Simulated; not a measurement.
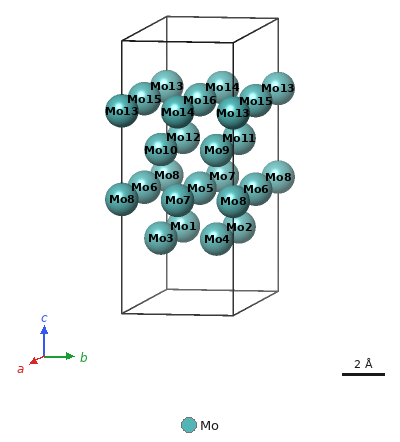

The structure as given in the input (spheres-only view of the cell of the calculation, with the vacuum cut short, seen slightly off an axis; atoms are numbered from 1 in the order of the input). An atom can appear more than once, as a periodic image.

**Run report: Mo, geometry relaxation (part 1 of 3)**

System: Mo (slab, 16 atoms in the cell).
Method: DFT PBE+D3(BJ), scalar-relativistic, plane waves, PAW, no spin polarisation.

The structure derives from an entry of the Crystallography Open Database. The input holds or restrains some coordinates. It belongs to a series of runs on one base structure; here: clean slab, lower half held. Figures and captions count atoms from 1; the log counts them from 0 in places.

**Log**
```
Engine: dft, x86_64-unknown-linux-gnu
Pseudopotentials: kind: paw
Pseudopotential: Mo, paw, valence charge 14, recommended cutoff 420 eV (normal), Mo.paw
Functional definition: PBE
  parameter kappa = 0.804
  parameter beta = 0.06672455060314922
  exchange = pbe_x(kappa = kappa, mu = beta*pi^2/3)
  correlation = pbe_c(beta = beta)
Crystal: 16 atoms, lattice volume = 655.156 Å³
Basis set: ecut = 420 eV, 12775 PW (Γ), exchange–correlation on 80×80×320 points (8 copies of the dense FFT grid, shifted against one another)
Bands: 135, of which v1, the nominal top of the filled ones, is band 112 counted from 1 (111 counted from 0)
Symmetry: 16 space group operations
k-points: 13 of 36
Non-local potential: Mo, projectors of the file, l = 0: 3, l = 1: 2, l = 2: 2, l = 3: 1
PAW form: soft (Blöchl's): semilocal exchange-correlation on the pseudo side does not see the compensation charge
PAW one-centre angular grid: Mo, 590 points (default); XC on 64 Gauss nodes
Initial density: superposition of atomic densities (neutral atoms: chi_scale 0, normalization atom), corrected by the library's trained network
Initial wavefunctions: pseudopotential atomic-orbital guess
Functional: x = pbe(κ = 0.804, μ = 0.2195149727645171), c = pbe(β = 0.06672455060314922)
SCF iter   1: F=—  HF=-79295.062717 eV  |F-HF|=—  |Δ(HF+E_count)|=         —  Δρ=3.53e-3  dr2=2.55e-1  ethr=1.77e-3  p=0.000 e·Å  D=3.39e-14 V/Å  ΔV_dip=-0.00 eV  dr2_dipole=9.85e-11  V_vac-E_F(+/−)=4.80/4.80 eV  ⟨swp⟩=9.2  Hψ=8683  notcnv=0
efield: sawtooth ramp at fractional position 0.9800 (placed from the atoms, in the widest stretch of the axis that holds none; the zero of the levels goes with the place), width 0.0400; the density the first Hamiltonian is built on has a dipole p = 0.000 e·Å; the dipole correction subtracts the counter field D = 3.39e-14 V/Å, which shifts the + side's vacuum level by -0.00 eV against the − side's; the planar-averaged density in the ramp window peaks in size at 1.9e-5 e/Å³
preconditioner: auto → LDOS  [metal: Δε(μ)=0.027 eV  Ē_g=3.840 eV  σ=0.100 eV  W_gap=0.15  n_scr=120 (ndim 8)  ℏωp=14.2 eV  f_vac=0.548  D(μ)=13.27/eV (n_scr^D=76)  β→1.0]
SCF iter   2: F=—  HF=-79295.062311 eV  |F-HF|=—  |Δ(HF+E_count)|=   4.06e-4  Δρ=1.93e-3  dr2=7.18e-2  ethr=1.14e-4  p=-0.000 e·Å  D=-9.76e-8 V/Å  ΔV_dip=0.00 eV  dr2_dipole=5.49e-11  V_vac-E_F(+/−)=4.70/4.70 eV  ⟨swp⟩=2.0  Hψ=2700  notcnv=0  defer=36
SCF iter   3: F=—  HF=-79295.054377 eV  |F-HF|=—  |Δ(HF+E_count)|=   7.93e-3  Δρ=5.15e-4  dr2=5.07e-3  ethr=3.20e-5  p=0.000 e·Å  D=4.08e-7 V/Å  ΔV_dip=-0.00 eV  dr2_dipole=8.58e-11  V_vac-E_F(+/−)=4.72/4.72 eV  ⟨swp⟩=2.2  Hψ=2638  notcnv=0  defer=36
SCF iter   4: F=—  HF=-79295.053464 eV  |F-HF|=—  |Δ(HF+E_count)|=   9.13e-4  Δρ=1.56e-4  dr2=1.97e-4  ethr=2.26e-6  p=0.000 e·Å  D=2.42e-7 V/Å  ΔV_dip=-0.00 eV  dr2_dipole=1.09e-10  V_vac-E_F(+/−)=4.72/4.72 eV  ⟨swp⟩=2.8  Hψ=3163  notcnv=0  defer=30
SCF iter   5: F=—  HF=-79295.053582 eV  |F-HF|=—  |Δ(HF+E_count)|=   1.18e-4  Δρ=4.59e-5  dr2=2.17e-5  ethr=8.77e-8  p=0.000 e·Å  D=2.60e-7 V/Å  ΔV_dip=-0.00 eV  dr2_dipole=2.86e-11  V_vac-E_F(+/−)=4.71/4.71 eV  ⟨swp⟩=2.5  Hψ=2766  notcnv=0  defer=23
SCF iter   6: F=-79295.053598 eV  HF=-79295.053596 eV  |F-HF|=2.27e-6  |Δ(HF+E_count)|=   1.41e-5  Δρ=1.43e-5  dr2=1.10e-6  ethr=9.70e-9  p=0.000 e·Å  D=1.62e-7 V/Å  ΔV_dip=-0.00 eV  dr2_dipole=5.39e-13  V_vac-E_F(+/−)=4.71/4.71 eV  ⟨swp⟩=21.8  Hψ=18189  notcnv=0
SCF 1 converged in 6 iterations: F = -79295.053598 eV  dr2 = 1.10e-6
  greatest PAW one-centre occupation: 0.998 electrons in one spin orbital (limit 2), on the Mo atom at site 15 (counted from 0), in its partial waves of l = 0
relax step   1: F+E_penalty+E_count = -79295.05359811 eV  Δ(F+E_penalty+E_count) = +0.000e0 eV  max|allowed force component| = 5.245e-1 eV/Å  Δτ_max = 0.0000 Å  (6 SCF iters, dr2 threshold 2.25e-5 eV, accepted)
Initial density: handed on by an earlier stage of this run
Initial wavefunctions: those handed on with the density
iter 1 solved again at ethr=7.40e-4 eV; its pass at ethr=3.10e-3 eV (dr2=1.66e0 eV) is discarded
SCF iter   1: F=—  HF=-79295.111486 eV  |F-HF|=—  |Δ(HF+E_count)|=         —  Δρ=8.82e-3  dr2=1.44e0  ethr=7.40e-4  p=-0.000 e·Å  D=-2.64e-7 V/Å  ΔV_dip=0.00 eV  dr2_dipole=9.46e-2  V_vac-E_F(+/−)=4.72/4.72 eV  ⟨swp⟩=2.0  Hψ=5838  notcnv=0  defer=97
efield: sawtooth ramp at fractional position 0.9800 (handed on by an earlier solve), width 0.0400; the density the first Hamiltonian is built on has a dipole p = -0.000 e·Å; the dipole correction subtracts the counter field D = -2.64e-7 V/Å, which shifts the + side's vacuum level by +0.00 eV against the − side's; the planar-averaged density in the ramp window peaks in size at 1.5e-6 e/Å³
preconditioner: auto → LDOS  [metal: Δε(μ)=0.051 eV  Ē_g=3.925 eV  σ=0.100 eV  W_gap=0.27  n_scr=120 (ndim 8)  ℏωp=14.2 eV  f_vac=0.552  D(μ)=13.76/eV (n_scr^D=80)  β→1.0]
SCF iter   2: F=—  HF=-79295.055915 eV  |F-HF|=—  |Δ(HF+E_count)|=   5.56e-2  Δρ=4.06e-3  dr2=4.37e-1  ethr=6.45e-4  p=0.029 e·Å  D=8.05e-3 V/Å  ΔV_dip=-0.19 eV  dr2_dipole=9.53e-3  V_vac-E_F(+/−)=4.55/4.74 eV  ⟨swp⟩=3.0  Hψ=2745  notcnv=0  defer=101
SCF iter   3: F=—  HF=-79295.017840 eV  |F-HF|=—  |Δ(HF+E_count)|=   3.81e-2  Δρ=1.70e-3  dr2=6.78e-2  ethr=1.95e-4  p=0.025 e·Å  D=6.92e-3 V/Å  ΔV_dip=-0.16 eV  dr2_dipole=2.07e-3  V_vac-E_F(+/−)=4.58/4.75 eV  ⟨swp⟩=2.8  Hψ=3033  notcnv=0  defer=101
SCF iter   4: F=—  HF=-79295.006195 eV  |F-HF|=—  |Δ(HF+E_count)|=   1.16e-2  Δρ=3.98e-4  dr2=2.54e-3  ethr=3.03e-5  p=0.028 e·Å  D=7.79e-3 V/Å  ΔV_dip=-0.18 eV  dr2_dipole=8.95e-5  V_vac-E_F(+/−)=4.56/4.74 eV  ⟨swp⟩=2.7  Hψ=2804  notcnv=0  defer=110
SCF iter   5: F=—  HF=-79295.006416 eV  |F-HF|=—  |Δ(HF+E_count)|=   2.21e-4  Δρ=1.34e-4  dr2=2.13e-4  ethr=1.14e-6  p=0.030 e·Å  D=8.17e-3 V/Å  ΔV_dip=-0.19 eV  dr2_dipole=2.05e-6  V_vac-E_F(+/−)=4.55/4.75 eV  ⟨swp⟩=2.6  Hψ=2828  notcnv=0  defer=143
SCF iter   6: F=—  HF=-79295.006480 eV  |F-HF|=—  |Δ(HF+E_count)|=   6.37e-5  Δρ=4.80e-5  dr2=2.88e-5  ethr=9.53e-8  p=0.030 e·Å  D=8.28e-3 V/Å  ΔV_dip=-0.20 eV  dr2_dipole=4.90e-7  V_vac-E_F(+/−)=4.55/4.74 eV  ⟨swp⟩=2.8  Hψ=2701  notcnv=0  defer=143
SCF iter   7: F=-79295.006496 eV  HF=-79295.006499 eV  |F-HF|=2.79e-6  |Δ(HF+E_count)|=   1.87e-5  Δρ=1.90e-5  dr2=4.61e-6  ethr=7.68e-9  p=0.030 e·Å  D=8.33e-3 V/Å  ΔV_dip=-0.20 eV  dr2_dipole=1.19e-6  V_vac-E_F(+/−)=4.55/4.74 eV  ⟨swp⟩=23.5  Hψ=18835  notcnv=0
SCF 2 converged in 7 iterations: F = -79295.006496 eV  dr2 = 4.61e-6
relax step   2: F+E_penalty+E_count = -79295.00649578 eV  Δ(F+E_penalty+E_count) = +4.710e-2 eV  max|allowed force component| = 7.255e-1 eV/Å  Δτ_max = 0.1387 Å  (7 SCF iters, dr2 threshold 1.72e-5 eV, rejected (line search))
SCF iter   1: F=—  HF=-79295.149009 eV  |F-HF|=—  |Δ(HF+E_count)|=         —  Δρ=4.64e-3  dr2=4.23e-1  ethr=1.68e-3  p=0.030 e·Å  D=8.33e-3 V/Å  ΔV_dip=-0.20 eV  dr2_dipole=1.68e-2  V_vac-E_F(+/−)=4.54/4.74 eV  ⟨swp⟩=3.8  Hψ=3178  notcnv=0  defer=157
efield: sawtooth ramp at fractional position 0.9800 (handed on by an earlier solve), width 0.0400; the density the first Hamiltonian is built on has a dipole p = 0.030 e·Å; the dipole correction subtracts the counter field D = 8.33e-3 V/Å, which shifts the + side's vacuum level by -0.20 eV against the − side's; the planar-averaged density in the ramp window peaks in size at 4.4e-6 e/Å³
preconditioner: auto → LDOS  [metal: Δε(μ)=0.025 eV  Ē_g=3.867 eV  σ=0.100 eV  W_gap=0.14  n_scr=120 (ndim 8)  ℏωp=14.2 eV  f_vac=0.551  D(μ)=13.03/eV (n_scr^D=76)  β→1.0]
SCF iter   2: F=—  HF=-79295.137249 eV  |F-HF|=—  |Δ(HF+E_count)|=   1.18e-2  Δρ=2.55e-3  dr2=2.22e-1  ethr=1.89e-4  p=0.019 e·Å  D=5.24e-3 V/Å  ΔV_dip=-0.12 eV  dr2_dipole=1.69e-2  V_vac-E_F(+/−)=4.61/4.74 eV  ⟨swp⟩=2.1  Hψ=2694  notcnv=0  defer=154
SCF iter   3: F=—  HF=-79295.123669 eV  |F-HF|=—  |Δ(HF+E_count)|=   1.36e-2  Δρ=9.70e-4  dr2=2.55e-2  ethr=9.89e-5  p=0.020 e·Å  D=5.50e-3 V/Å  ΔV_dip=-0.13 eV  dr2_dipole=4.24e-3  V_vac-E_F(+/−)=4.60/4.73 eV  ⟨swp⟩=2.0  Hψ=2269  notcnv=0  defer=154
SCF iter   4: F=—  HF=-79295.120510 eV  |F-HF|=—  |Δ(HF+E_count)|=   3.16e-3  Δρ=2.31e-4  dr2=1.63e-3  ethr=1.14e-5  p=0.017 e·Å  D=4.76e-3 V/Å  ΔV_dip=-0.11 eV  dr2_dipole=3.11e-4  V_vac-E_F(+/−)=4.61/4.73 eV  ⟨swp⟩=3.1  Hψ=2975  notcnv=0  defer=154
SCF iter   5: F=—  HF=-79295.120470 eV  |F-HF|=—  |Δ(HF+E_count)|=   3.93e-5  Δρ=9.76e-5  dr2=2.61e-4  ethr=7.30e-7  p=0.017 e·Å  D=4.68e-3 V/Å  ΔV_dip=-0.11 eV  dr2_dipole=2.49e-5  V_vac-E_F(+/−)=4.61/4.72 eV  ⟨swp⟩=2.2  Hψ=2378  notcnv=0  defer=154
SCF iter   6: F=—  HF=-79295.120445 eV  |F-HF|=—  |Δ(HF+E_count)|=   2.51e-5  Δρ=2.96e-5  dr2=5.97e-6  ethr=1.16e-7  p=0.017 e·Å  D=4.70e-3 V/Å  ΔV_dip=-0.11 eV  dr2_dipole=8.26e-8  V_vac-E_F(+/−)=4.61/4.72 eV  ⟨swp⟩=2.0  Hψ=2138  notcnv=0  defer=154
SCF iter   7: F=—  HF=-79295.120608 eV  |F-HF|=—  |Δ(HF+E_count)|=   1.63e-4  Δρ=1.10e-5  dr2=1.31e-6  ethr=2.67e-9  p=0.017 e·Å  D=4.74e-3 V/Å  ΔV_dip=-0.11 eV  dr2_dipole=2.66e-7  V_vac-E_F(+/−)=4.61/4.72 eV  ⟨swp⟩=3.0  Hψ=3622  notcnv=0  defer=154
SCF iter   8: F=—  HF=-79295.120609 eV  |F-HF|=—  |Δ(HF+E_count)|=   5.61e-7  Δρ=3.43e-6  dr2=1.25e-7  ethr=5.83e-10  p=0.017 e·Å  D=4.76e-3 V/Å  ΔV_dip=-0.11 eV  dr2_dipole=2.41e-8  V_vac-E_F(+/−)=4.61/4.72 eV  ⟨swp⟩=2.2  Hψ=2935  notcnv=0  defer=154
SCF iter   9: F=-79295.120609 eV  HF=-79295.120609 eV  |F-HF|=5.22e-9  |Δ(HF+E_count)|=   8.68e-8  Δρ=1.20e-6  dr2=1.53e-8  ethr=4.46e-11  p=0.017 e·Å  D=4.77e-3 V/Å  ΔV_dip=-0.11 eV  dr2_dipole=2.01e-9  V_vac-E_F(+/−)=4.61/4.72 eV  ⟨swp⟩=20.0  Hψ=15665  notcnv=0
SCF 3 converged in 9 iterations: F = -79295.120609 eV  dr2 = 1.53e-8
relax step   3: F+E_penalty+E_count = -79295.12060891 eV  Δ(F+E_penalty+E_count) = -6.701e-2 eV  max|allowed force component| = 1.494e-1 eV/Å  Δτ_max = 0.0675 Å  (9 SCF iters, accepted)
SCF iter   1: F=—  HF=-79295.125255 eV  |F-HF|=—  |Δ(HF+E_count)|=         —  Δρ=7.25e-4  dr2=8.34e-3  ethr=4.33e-5  p=0.017 e·Å  D=4.77e-3 V/Å  ΔV_dip=-0.11 eV  dr2_dipole=6.69e-5  V_vac-E_F(+/−)=4.61/4.72 eV  ⟨swp⟩=2.0  Hψ=2796  notcnv=0  defer=12
efield: sawtooth ramp at fractional position 0.9800 (handed on by an earlier solve), width 0.0400; the density the first Hamiltonian is built on has a dipole p = 0.017 e·Å; the dipole correction subtracts the counter field D = 4.77e-3 V/Å, which shifts the + side's vacuum level by -0.11 eV against the − side's; the planar-averaged density in the ramp window peaks in size at 4.0e-6 e/Å³
preconditioner: auto → LDOS  [metal: Δε(μ)=0.028 eV  Ē_g=3.862 eV  σ=0.100 eV  W_gap=0.16  n_scr=120 (ndim 8)  ℏωp=14.2 eV  f_vac=0.551  D(μ)=13.39/eV (n_scr^D=76)  β→1.0]
SCF iter   2: F=—  HF=-79295.124979 eV  |F-HF|=—  |Δ(HF+E_count)|=   2.76e-4  Δρ=4.13e-4  dr2=4.58e-3  ethr=3.72e-6  p=0.014 e·Å  D=3.86e-3 V/Å  ΔV_dip=-0.09 eV  dr2_dipole=2.35e-7  V_vac-E_F(+/−)=4.63/4.72 eV  ⟨swp⟩=2.8  Hψ=2704  notcnv=0  defer=12
SCF iter   3: F=—  HF=-79295.124552 eV  |F-HF|=—  |Δ(HF+E_count)|=   4.28e-4  Δρ=1.37e-4  dr2=4.04e-4  ethr=2.04e-6  p=0.015 e·Å  D=4.06e-3 V/Å  ΔV_dip=-0.10 eV  dr2_dipole=2.37e-7  V_vac-E_F(+/−)=4.62/4.72 eV  ⟨swp⟩=3.3  Hψ=3197  notcnv=0  defer=12
SCF iter   4: F=—  HF=-79295.124617 eV  |F-HF|=—  |Δ(HF+E_count)|=   6.52e-5  Δρ=3.45e-5  dr2=2.12e-5  ethr=1.80e-7  p=0.014 e·Å  D=3.97e-3 V/Å  ΔV_dip=-0.09 eV  dr2_dipole=1.41e-10  V_vac-E_F(+/−)=4.63/4.72 eV  ⟨swp⟩=2.4  Hψ=2468  notcnv=0  defer=12
SCF iter   5: F=-79295.124618 eV  HF=-79295.124618 eV  |F-HF|=1.03e-7  |Δ(HF+E_count)|=   1.60e-6  Δρ=1.01e-5  dr2=1.14e-6  ethr=6.23e-10  p=0.014 e·Å  D=3.92e-3 V/Å  ΔV_dip=-0.09 eV  dr2_dipole=8.87e-9  V_vac-E_F(+/−)=4.63/4.72 eV  ⟨swp⟩=17.8  Hψ=17917  notcnv=0
SCF 4 converged in 5 iterations: F = -79295.124618 eV  dr2 = 1.14e-6
relax step   4: F+E_penalty+E_count = -79295.12461846 eV  Δ(F+E_penalty+E_count) = -4.010e-3 eV  max|allowed force component| = 7.694e-3 eV/Å  Δτ_max = 0.0077 Å  (5 SCF iters, dr2 threshold 1.39e-6 eV, accepted)
iter 1 solved again at ethr=5.01e-10 eV; its pass at ethr=3.10e-3 eV (dr2=1.12e-6 eV) is discarded
SCF iter   1: F=—  HF=-79295.124731 eV  |F-HF|=—  |Δ(HF+E_count)|=         —  Δρ=1.01e-5  dr2=1.12e-6  ethr=5.01e-10  p=0.014 e·Å  D=3.92e-3 V/Å  ΔV_dip=-0.09 eV  dr2_dipole=6.17e-9  V_vac-E_F(+/−)=4.63/4.72 eV  ⟨swp⟩=1.0  Hψ=4160  notcnv=0
efield: sawtooth ramp at fractional position 0.9800 (handed on by an earlier solve), width 0.0400; the density the first Hamiltonian is built on has a dipole p = 0.014 e·Å; the dipole correction subtracts the counter field D = 3.92e-3 V/Å, which shifts the + side's vacuum level by -0.09 eV against the − side's; the planar-averaged density in the ramp window peaks in size at 4.0e-6 e/Å³
preconditioner: auto → LDOS  [metal: Δε(μ)=0.028 eV  Ē_g=3.862 eV  σ=0.100 eV  W_gap=0.15  n_scr=120 (ndim 8)  ℏωp=14.2 eV  f_vac=0.551  D(μ)=13.41/eV (n_scr^D=76)  β→1.0]
SCF iter   2: F=—  HF=-79295.124619 eV  |F-HF|=—  |Δ(HF+E_count)|=   1.12e-4  Δρ=5.44e-6  dr2=7.69e-7  ethr=4.99e-10  p=0.014 e·Å  D=3.90e-3 V/Å  ΔV_dip=-0.09 eV  dr2_dipole=1.54e-9  V_vac-E_F(+/−)=4.63/4.72 eV  ⟨swp⟩=2.0  Hψ=2465  notcnv=0
SCF iter   3: F=—  HF=-79295.124619 eV  |F-HF|=—  |Δ(HF+E_count)|=   5.12e-8  Δρ=2.97e-6  dr2=1.81e-7  ethr=3.43e-10  p=0.014 e·Å  D=3.90e-3 V/Å  ΔV_dip=-0.09 eV  dr2_dipole=2.53e-9  V_vac-E_F(+/−)=4.63/4.72 eV  ⟨swp⟩=2.2  Hψ=2606  notcnv=0
SCF iter   4: F=-79295.124619 eV  HF=-79295.124619 eV  |F-HF|=1.33e-8  |Δ(HF+E_count)|=   1.08e-8  Δρ=1.35e-6  dr2=3.05e-8  ethr=4.46e-11  p=0.014 e·Å  D=3.90e-3 V/Å  ΔV_dip=-0.09 eV  dr2_dipole=7.41e-10  V_vac-E_F(+/−)=4.63/4.72 eV  ⟨swp⟩=12.1  Hψ=13447  notcnv=0
SCF 5 converged in 4 iterations: F = -79295.124619 eV  dr2 = 3.05e-8
relax step   5: F+E_penalty+E_count = -79295.12461907 eV  Δ(F+E_penalty+E_count) = -6.136e-7 eV  max|allowed force component| = 7.947e-3 eV/Å  Δτ_max = 0.0000 Å  (4 SCF iters, accepted)
```

Timing: a run of the PBE+D3(BJ) relaxation behind this (16 atoms in its input) needed 5.4 min of wall time on 2 threads of AMD EPYC 7R43 (Zen 3), with a peak memory of 1.7 GiB. Command: `dft run input.yaml --threads 2 --pin off --max-ram 5120MiB --backend cpu --events-out ev --progress --plain --runs-dir out`. The host was shared with other jobs. The program was a development build.
